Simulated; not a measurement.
System: Mo₂N, space group R-3m (No. 166), 3 atoms in the primitive cell.

```cif
data_structure
_symmetry_space_group_name_H-M 'P 1'
_symmetry_Int_Tables_number 1
_cell_length_a 5.2715
_cell_length_b 5.2715
_cell_length_c 5.2715
_cell_angle_alpha 31.723
_cell_angle_beta 31.723
_cell_angle_gamma 31.723
_cell_volume 35.97
loop_
_atom_site_label
_atom_site_type_symbol
_atom_site_fract_x
_atom_site_fract_y
_atom_site_fract_z
_atom_site_occupancy
Mo1 Mo 0.75711 0.75711 0.75711 1
Mo2 Mo 0.24289 0.24289 0.24289 1
N1 N 0.00000 0.00000 0.00000 1
```

Level of theory: PBEsol, built-in PAW, no spin polarisation, no spin-orbit coupling, 11×11×11 k mesh, 420 eV cutoff, Fermi-Dirac smearing of 0.05 eV.

What does the calculation give for the electronic structure? The path is Γ–L–B1|B–Z–Γ–X|Q–F–P1–Z|L–P.

A metal: bands cross the Fermi level along this path. Bands cross the Fermi level on L–B1, B–Z, Z–Γ, Γ–X, Q–F, F–P1, P1–Z and L–P, and not on Γ–L. At Γ the nearest levels lie 0.44 eV below and 0.47 eV above the Fermi level.

The PAW data sets were made with another functional. The cell is at −7 GPa in this functional. The cell comes from a database of computed structures, and whether it is the stable form of this composition wasn't checked. In reduced coordinates of the cell that was run, L is (0.5, 0, 0), B1 is (0.5, 0.185, −0.185), B is (0.815, 0.5, 0.185), Z is (0.5, 0.5, 0.5), X is (0.343, 0, −0.343), Q is (0.657, 0.343, 0), F is (0.5, 0.5, 0), P1 is (0.657, 0.657, 0.185) and P is (0.815, 0.343, 0.343).

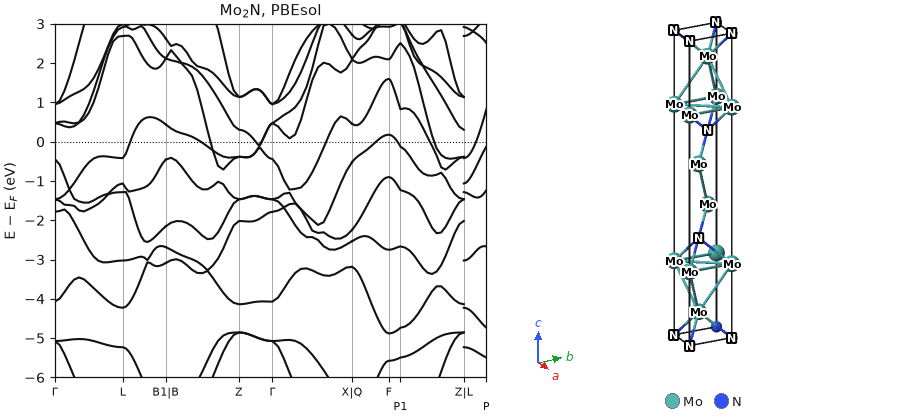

Band structure, beside the structure. Energies are counted from the Fermi level.

The PBEsol band structure behind this (3 atoms in its input) took 12 s (wall time) on 2 threads of AMD EPYC (Zen 3), with a peak memory of 0.4 GiB. The command was `dft run input.yaml --threads 2 --pin off --max-ram 5632MiB --backend cpu --events-out ev --progress --plain --runs-dir out`. The host was shared, so the time is rough. The program was a development build.
